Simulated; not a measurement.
# Single-point calculation of AlGe$_{12}$Sb$_{7}$Te$_{24}$ (part 2 of 2)

Continued. System: AlGe$_{12}$Sb$_{7}$Te$_{24}$ (defect cell, 44 atoms in the cell). Method: DFT PBE, scalar-relativistic, plane waves, PAW, spin-polarised; cutoff 420 eV, 2×2×1 k-mesh, Gaussian smearing of 0.05 eV, collinear spins. The structure derives from a Materials Project entry.

## Output, continued
```
  k-point 1 ↑: bands = ["-28.8796", "-28.8793", "-28.8711", "-28.8707", "-28.8665", "-28.7508", "-28.7506", "-28.7500", "-28.7465", "-28.7461", ... 187 levels left out ..., "-16.0873", "-16.0864", "-16.0833", "-16.0727", "-16.0717", "-16.0709", "-16.0698", "-16.0621", "-16.0621", "-16.0609", "-16.0609", "-16.0569", "-16.0566", "-16.0556", "-16.0539", "-16.0463", "-16.0450", "-16.0411", "-4.2339", "-4.1709", "-3.9056", "-3.8224", "-3.5525", "-3.5424", "-3.2771", "-3.2389", "-3.1892", "-3.1796", "-3.0810",
      "-3.0570", "-2.9831", "-2.9538", "-2.8057", "-2.8013", "-2.7712", "-2.7604", "-2.6383", "-2.6200", "-2.5112", "-2.4935", "-2.3042", "-2.2989", "-1.0138", "-0.9112", "-0.8512", "-0.7090", "-0.5724", "-0.1441", "0.1870", "0.3047", "0.3190", "0.4393", "0.4981", "0.6106", "0.6270", "0.9655", "0.9939", "1.2782", "1.3954", "1.6827", "1.7171", "2.9625", "3.3496", "3.4324", "3.5101", "3.5443", "3.9032", "3.9172", "4.0313",
      "4.1242", "4.2148", "4.2624", "4.3373", "4.3852", "4.4340", "4.4993", "4.6154", "4.6526", "4.7228", "4.7361", "4.7761", "4.7787", "4.8401", "4.9028", "4.9678", "5.0202", "5.0593", "5.1275", "5.3381", "5.4005", "5.4822", "5.5353", "5.5606", "5.5686", "5.7005", "5.8132", "5.8715", "5.9434", "5.9575", "6.0412", "6.0540", "6.0655", "6.1171", "6.1816", "6.2376", "6.3409", "6.4206", "6.4456", "6.4835",
      "6.5072", "6.6889", "6.7048", "6.7450", "6.7668", "6.8319", "6.8623", "6.9936", "7.0008", "7.0174", "7.1267", "7.1475", "7.1920", "7.2848", "7.3242", "7.3852", "7.3993", "7.4813", "7.5649", "7.7105", "7.7344", "7.8088", "8.2236", "8.4350", "8.6720", "8.9646", "9.0099", "9.2698", "9.3955", "9.4086", "9.4639", "9.5034", "9.5537", "9.5671", "9.6649", "9.7806", "9.9063", "10.0569", "10.1695", "10.2908",
      "10.5063", "10.5252", "10.5336", "10.5880", "10.6051", "10.6459", "10.7501", "10.8315", "10.8425", "10.8639", "10.8981", "10.9471", "11.0037", "11.0413", "11.1124", "11.1547", "11.2114", "11.2945", "11.3231", "11.3464", "11.3993", "11.5035", "11.5632", "11.6065", "11.6603", "11.8051", "11.8817", "11.8957", "11.9181", "12.0323", "12.0445", "12.0901", "12.1133", "12.2585", "12.2800", "12.3857", "12.4978", "12.5577", "12.6871", "12.6904",
      "12.8242", "12.9061", "13.0030", "13.0312", "13.0682", "13.1452", "13.1739", "13.2048", "13.2820", "13.3216", "13.4522"]
  k-point 2 ↑: bands = ["-28.8796", "-28.8793", "-28.8711", "-28.8707", "-28.8665", "-28.7508", "-28.7506", "-28.7500", "-28.7465", "-28.7461", ... 187 levels left out ..., "-16.0873", "-16.0864", "-16.0833", "-16.0727", "-16.0717", "-16.0709", "-16.0698", "-16.0621", "-16.0620", "-16.0609", "-16.0609", "-16.0569", "-16.0565", "-16.0556", "-16.0539", "-16.0463", "-16.0450", "-16.0411", "-4.2335", "-4.1714", "-3.9057", "-3.8221", "-3.5525", "-3.5424", "-3.2769", "-3.2389", "-3.1894", "-3.1796", "-3.0808",
      "-3.0572", "-2.9831", "-2.9538", "-2.8055", "-2.8015", "-2.7711", "-2.7605", "-2.6384", "-2.6200", "-2.5112", "-2.4938", "-2.3043", "-2.2989", "-1.0138", "-0.9109", "-0.8511", "-0.7093", "-0.5727", "-0.1432", "0.1865", "0.3049", "0.3191", "0.4397", "0.4984", "0.6107", "0.6272", "0.9654", "0.9936", "1.2781", "1.3955", "1.6827", "1.7170", "2.9628", "3.3497", "3.4324", "3.5099", "3.5439", "3.9032", "3.9169", "4.0314",
      "4.1242", "4.2147", "4.2620", "4.3372", "4.3852", "4.4337", "4.4992", "4.6156", "4.6525", "4.7227", "4.7358", "4.7759", "4.7786", "4.8399", "4.9024", "4.9681", "5.0202", "5.0592", "5.1273", "5.3383", "5.4003", "5.4821", "5.5356", "5.5607", "5.5685", "5.7004", "5.8132", "5.8717", "5.9438", "5.9575", "6.0413", "6.0541", "6.0656", "6.1169", "6.1813", "6.2377", "6.3408", "6.4212", "6.4461", "6.4834",
      "6.5074", "6.6890", "6.7050", "6.7453", "6.7663", "6.8320", "6.8622", "6.9939", "7.0010", "7.0174", "7.1271", "7.1476", "7.1921", "7.2846", "7.3241", "7.3851", "7.3996", "7.4814", "7.5650", "7.7103", "7.7340", "7.8085", "8.2235", "8.4348", "8.6721", "8.9646", "9.0105", "9.2695", "9.3952", "9.4087", "9.4638", "9.5031", "9.5542", "9.5671", "9.6651", "9.7806", "9.9061", "10.0569", "10.1698", "10.2903",
      "10.5067", "10.5255", "10.5336", "10.5882", "10.6049", "10.6461", "10.7502", "10.8315", "10.8425", "10.8635", "10.8985", "10.9473", "11.0040", "11.0413", "11.1126", "11.1551", "11.2113", "11.2949", "11.3233", "11.3470", "11.3996", "11.5037", "11.5634", "11.6061", "11.6600", "11.8049", "11.8815", "11.8957", "11.9173", "12.0320", "12.0444", "12.0898", "12.1133", "12.2589", "12.2803", "12.3853", "12.4972", "12.5574", "12.6873", "12.6906",
      "12.8242", "12.9060", "13.0025", "13.0312", "13.0677", "13.1452", "13.1738", "13.2047", "13.2821", "13.3206", "13.4522"]
  k-point 3 ↓: bands = ["-28.8796", "-28.8793", "-28.8711", "-28.8707", "-28.8665", "-28.7508", "-28.7506", "-28.7500", "-28.7465", "-28.7462", ... 187 levels left out ..., "-16.0873", "-16.0864", "-16.0833", "-16.0733", "-16.0715", "-16.0711", "-16.0693", "-16.0624", "-16.0618", "-16.0612", "-16.0605", "-16.0570", "-16.0562", "-16.0558", "-16.0539", "-16.0463", "-16.0450", "-16.0412", "-4.2311", "-4.1732", "-3.9068", "-3.8244", "-3.5504", "-3.5363", "-3.2789", "-3.2533", "-3.1914", "-3.1818", "-3.0815",
      "-3.0375", "-2.9760", "-2.9551", "-2.8097", "-2.8044", "-2.7766", "-2.7566", "-2.6281", "-2.6167", "-2.5173", "-2.5004", "-2.3100", "-2.2972", "-1.0112", "-0.9144", "-0.8472", "-0.7231", "-0.5674", "-0.1431", "0.1938", "0.3067", "0.3205", "0.4466", "0.4975", "0.6214", "0.6280", "0.9610", "0.9778", "1.2755", "1.3981", "1.6969", "1.7069", "2.9642", "3.3603", "3.4397", "3.5088", "3.5411", "3.9029", "3.9162", "4.0240",
      "4.1068", "4.1911", "4.2444", "4.3308", "4.3606", "4.3930", "4.4702", "4.6677", "4.7055", "4.7460", "4.7844", "4.7899", "4.8048", "4.8702", "4.9130", "5.0541", "5.0970", "5.1641", "5.2123", "5.2547", "5.2976", "5.3034", "5.3423", "5.3504", "5.4487", "5.6950", "5.7944", "5.9109", "5.9402", "6.0345", "6.0444", "6.1285", "6.1468", "6.2039", "6.2385", "6.4375", "6.4520", "6.4715", "6.4791", "6.5374",
      "6.5437", "6.5832", "6.6315", "6.6892", "6.6984", "6.8465", "6.8778", "6.9128", "6.9427", "6.9495", "7.0569", "7.1486", "7.1966", "7.3435", "7.3886", "7.4635", "7.4809", "7.5077", "7.5289", "7.5759", "7.6979", "7.7647", "8.1618", "8.3791", "8.6589", "8.9694", "9.0335", "9.2937", "9.4067", "9.5073", "9.5348", "9.5552", "9.6135", "9.6421", "9.7364", "9.8254", "9.9783", "10.0782", "10.1649", "10.2507",
      "10.4159", "10.4331", "10.4572", "10.4851", "10.5262", "10.5708", "10.5795", "10.7343", "10.7737", "10.8353", "10.9270", "10.9379", "10.9644", "11.0178", "11.0300", "11.1289", "11.3235", "11.3287", "11.3628", "11.4918", "11.5393", "11.6026", "11.6161", "11.6224", "11.8230", "11.8933", "11.9033", "11.9133", "11.9524", "11.9896", "12.0695", "12.1096", "12.1934", "12.2260", "12.2580", "12.3056", "12.4213", "12.4410", "12.6735", "12.7025",
      "12.7328", "12.8866", "12.9876", "13.0120", "13.0368", "13.1636", "13.1739", "13.2215", "13.3119", "13.3538", "13.4347"]
--- Löwdin populations: 44 sites ---
  site symbol       q [e]    m [muB]
     0     Ge     14.1302     0.0000
     1     Ge     14.1283     0.0000
     2     Ge     14.1283     0.0000
     3     Ge     14.1240     0.0000
     4     Ge     14.1264     0.0000
     5     Ge     14.1243     0.0000
     6     Ge     14.1243     0.0000
     7     Ge     14.1229     0.0000
     8     Ge     14.1385    -0.0000
     9     Ge     14.1410    -0.0000
    10     Ge     14.1410    -0.0000
    11     Ge     14.1289    -0.0000
    12     Al      3.0863    -0.0000
    13     Sb     14.7350     0.0000
    14     Sb     14.7351     0.0000
    15     Sb     14.7308     0.0000
    16     Sb     14.7641     0.0000
    17     Sb     14.7162    -0.0000
    18     Sb     14.7161    -0.0000
    19     Sb     14.7147    -0.0000
    20     Te     16.1366     0.0000
    21     Te     16.1341     0.0000
    22     Te     16.1341     0.0000
    23     Te     16.1851    -0.0000
    24     Te     15.9377     0.0000
    25     Te     15.9428    -0.0000
    26     Te     15.9428    -0.0000
    27     Te     15.9449    -0.0000
    28     Te     15.8135     0.0000
    29     Te     15.8094    -0.0000
    30     Te     15.8095    -0.0000
    31     Te     15.8087    -0.0000
    32     Te     15.8623     0.0000
    33     Te     15.8823     0.0000
    34     Te     15.8823     0.0000
    35     Te     15.8805     0.0000
    36     Te     16.0041     0.0000
    37     Te     16.0081    -0.0000
    38     Te     16.0082    -0.0000
    39     Te     16.0068    -0.0000
    40     Te     15.9068    -0.0000
    41     Te     15.8956     0.0000
    42     Te     15.8956     0.0000
    43     Te     15.9001     0.0000
  spilling = 0.002291 (of n_electrons = 660.000000)
--- Bader charges: 44 sites ---
  site symbol  charge [e]  shift [e]    m [muB]
     0     Ge      0.3384     0.0000     0.0000
     1     Ge      0.3404     0.0000     0.0000
     2     Ge      0.3403     0.0000     0.0000
     3     Ge      0.3448     0.0000     0.0000
     4     Ge      0.3467     0.0000     0.0000
     5     Ge      0.3463     0.0000     0.0000
     6     Ge      0.3463     0.0000     0.0000
     7     Ge      0.3431     0.0000     0.0000
     8     Ge      0.3251     0.0000     0.0000
     9     Ge      0.3230     0.0000     0.0000
    10     Ge      0.3230     0.0000     0.0000
    11     Ge      0.3479     0.0000     0.0000
    12     Al      1.2752     0.0102     0.0000
    13     Sb      0.5181     0.0000     0.0000
    14     Sb      0.5178     0.0000     0.0000
    15     Sb      0.5233     0.0000     0.0000
    16     Sb      0.4981     0.0000     0.0000
    17     Sb      0.5451     0.0000     0.0000
    18     Sb      0.5453     0.0000     0.0000
    19     Sb      0.5461     0.0000     0.0000
    20     Te     -0.5562     0.0019     0.0000
    21     Te     -0.5586     0.0020     0.0000
    22     Te     -0.5591     0.0020     0.0000
    23     Te     -0.4548     0.0000     0.0000
    24     Te     -0.3039     0.0000     0.0000
    25     Te     -0.4956     0.0015     0.0000
    26     Te     -0.4960     0.0015     0.0000
    27     Te     -0.4949     0.0015     0.0000
    28     Te     -0.3346     0.0000     0.0000
    29     Te     -0.3336     0.0000     0.0000
    30     Te     -0.3337     0.0000     0.0000
    31     Te     -0.3344     0.0000     0.0000
    32     Te     -0.2691     0.0000     0.0000
    33     Te     -0.2947     0.0000     0.0000
    34     Te     -0.2947     0.0000     0.0000
    35     Te     -0.2928     0.0000     0.0000
    36     Te     -0.3437     0.0000     0.0000
    37     Te     -0.3442     0.0000     0.0000
    38     Te     -0.3442     0.0000     0.0000
    39     Te     -0.3434     0.0000     0.0000
    40     Te     -0.3211     0.0000     0.0000
    41     Te     -0.3079     0.0000     0.0000
    42     Te     -0.3079     0.0000     0.0000
    43     Te     -0.3149     0.0000     0.0000
  estimated error of the sums over rays = 4.7e-4 e
```

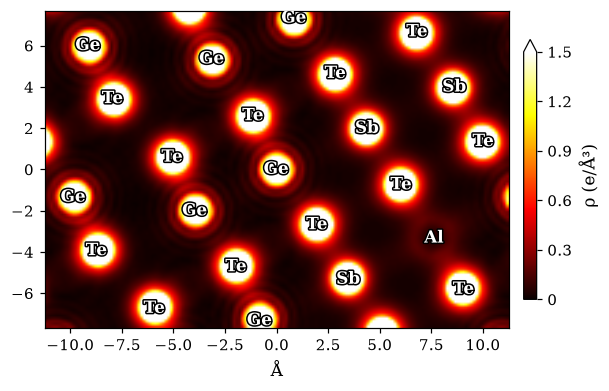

Valence charge density (pseudo) on the (11̄0) plane of the calculation cell. The section cuts through Ge, Al, Sb and Te sites. Ge–Te (2.83 Å): ρ at the midpoint is about 0.33 e/Å³. Al–Te (2.88 Å): ρ is about 0.31 e/Å³ halfway. Ge–Te (2.85 Å): ρ is about 0.32 e/Å³ halfway. Al–Te (3.02 Å): ρ at the midpoint is about 0.24 e/Å³. Sb–Te (3.00 Å): ρ at the midpoint is about 0.31 e/Å³. Away from the nuclei the density in this plane falls to 0.004 e/Å³ at its lowest. In a PAW calculation such maps are meaningful between the atoms, not at the nuclei.

The run was set up as follows.

## The input
```yaml
crystal:
  lattice:
    - [-4.259536, -7.377732, 0.0]
    - [4.259536, -7.377732, 0.0]
    - [0.0, -2.459244, 21.643568]
  atoms:
    - { symbol: Ge, position: [0.7705451335, 0.7705544533, 0.3736290254] }
    - { symbol: Ge, position: [0.7709185555, 0.2704006108, 0.3732450902] }
    - { symbol: Ge, position: [0.2703910533, 0.770931621, 0.3732312481] }
    - { symbol: Ge, position: [0.2704777221, 0.270582758, 0.3746251669] }
    - { symbol: Ge, position: [0.6332594174, 0.6333417622, 0.2026860262] }
    - { symbol: Ge, position: [0.6315825857, 0.1333613589, 0.2027362245] }
    - { symbol: Ge, position: [0.1332689722, 0.6316656867, 0.2027398341] }
    - { symbol: Ge, position: [0.1354137342, 0.1354948228, 0.2020851175] }
    - { symbol: Ge, position: [0.6787572446, 0.6784885641, 0.9288284699] }
    - { symbol: Ge, position: [0.6783065196, 0.179092446, 0.9295563575] }
    - { symbol: Ge, position: [0.1792866369, 0.6781747499, 0.9295392291] }
    - { symbol: Ge, position: [0.1799421077, 0.1797681672, 0.9233268668] }
    - { symbol: Al, position: [0.5433041073, 0.5435714894, 0.7404357073], spin: 0.2 }
    - { symbol: Sb, position: [0.5400717579, 0.0428960745, 0.7487073502] }
    - { symbol: Sb, position: [0.0428062678, 0.5400752793, 0.7487663591] }
    - { symbol: Sb, position: [0.0428843862, 0.042985552, 0.7480963327] }
    - { symbol: Sb, position: [0.9062370466, 0.9064774806, 0.5641768733] }
    - { symbol: Sb, position: [0.9046428209, 0.407356667, 0.5606861903] }
    - { symbol: Sb, position: [0.4072506963, 0.9047177264, 0.5607564718] }
    - { symbol: Sb, position: [0.4073332703, 0.4074213912, 0.5606595317] }
    - { symbol: Te, position: [0.7194042895, 0.7194545319, 0.6552779016] }
    - { symbol: Te, position: [0.7183094197, 0.2365579923, 0.6554366453] }
    - { symbol: Te, position: [0.2364496623, 0.7184049198, 0.6554633055] }
    - { symbol: Te, position: [0.2249521636, 0.2250675306, 0.6519622176] }
    - { symbol: Te, position: [0.8623990173, 0.8624705756, 0.8270164905] }
    - { symbol: Te, position: [0.8425209974, 0.3741311135, 0.8204506646], spin: 0.2 }
    - { symbol: Te, position: [0.3740247528, 0.8427152471, 0.8204445868], spin: 0.2 }
    - { symbol: Te, position: [0.3738633107, 0.3739116262, 0.82057115], spin: 0.2 }
    - { symbol: Te, position: [0.9476366598, 0.9476692158, 0.308216559] }
    - { symbol: Te, position: [0.9474230685, 0.4488148939, 0.308615793] }
    - { symbol: Te, position: [0.4487991351, 0.9474542147, 0.3086225102] }
    - { symbol: Te, position: [0.4484807643, 0.4484903654, 0.3087276057] }
    - { symbol: Te, position: [0.5019237589, 0.5018039267, 0.9940892141] }
    - { symbol: Te, position: [0.4974555129, 0.0034042963, 0.991533539] }
    - { symbol: Te, position: [0.0035626971, 0.4973601295, 0.9915318832] }
    - { symbol: Te, position: [0.0043544045, 0.0042123379, 0.9913158971] }
    - { symbol: Te, position: [0.5872751234, 0.5874276472, 0.478047262] }
    - { symbol: Te, position: [0.5864191786, 0.0872551734, 0.4806866882] }
    - { symbol: Te, position: [0.0872335845, 0.5864686615, 0.4806533599] }
    - { symbol: Te, position: [0.0873212496, 0.0873750832, 0.4806626057] }
    - { symbol: Te, position: [0.8107287536, 0.8107874549, 0.1388863591] }
    - { symbol: Te, position: [0.8113601677, 0.3085069383, 0.1391003204] }
    - { symbol: Te, position: [0.3084378398, 0.8114109783, 0.1391051215] }
    - { symbol: Te, position: [0.3108652519, 0.3109410915, 0.1373688038] }
magnetization:
  spin_polarized: true
basis:
  ecutwfc: 420
  fft_grid_basis: typed
kpoints:
  mp_grid: { grid: [2, 2, 1] }
hamiltonian:
  xc: pbe
  pseudopotentials: { kind: paw }
scf:
  occupations: { method: gaussian, width: 0.05 }
output:
  forces: true
  stress: false
  eigenvalues: true
  bader: true
  write_density: true
  volumetric_format: npy
  populations: true
```

Launch command:
```bash
dft run input.yaml --threads 8 --pin off --max-ram 16384MiB --backend cpu --events-out ev --progress --plain --runs-dir out
```

## Key numbers

```tsv
quantity	value
outcome	converged
electrons treated	660
free energy	−264992.5987 eV
Fermi energy	8.513 eV
gap on the k-point mesh	0.14 eV
net moment of the cell	0.00 μB
integrated absolute moment	0.00 μB
largest force (length of the vector)	0.036 eV/Å
hardware	8 threads of Arm Neoverse V1, 24 GiB of memory available, shared host
wall time	2.8 min (CPU time 22 min)
peak memory	12 GiB
```

## Notes

Notes on the run: starting moments were lost or changed.
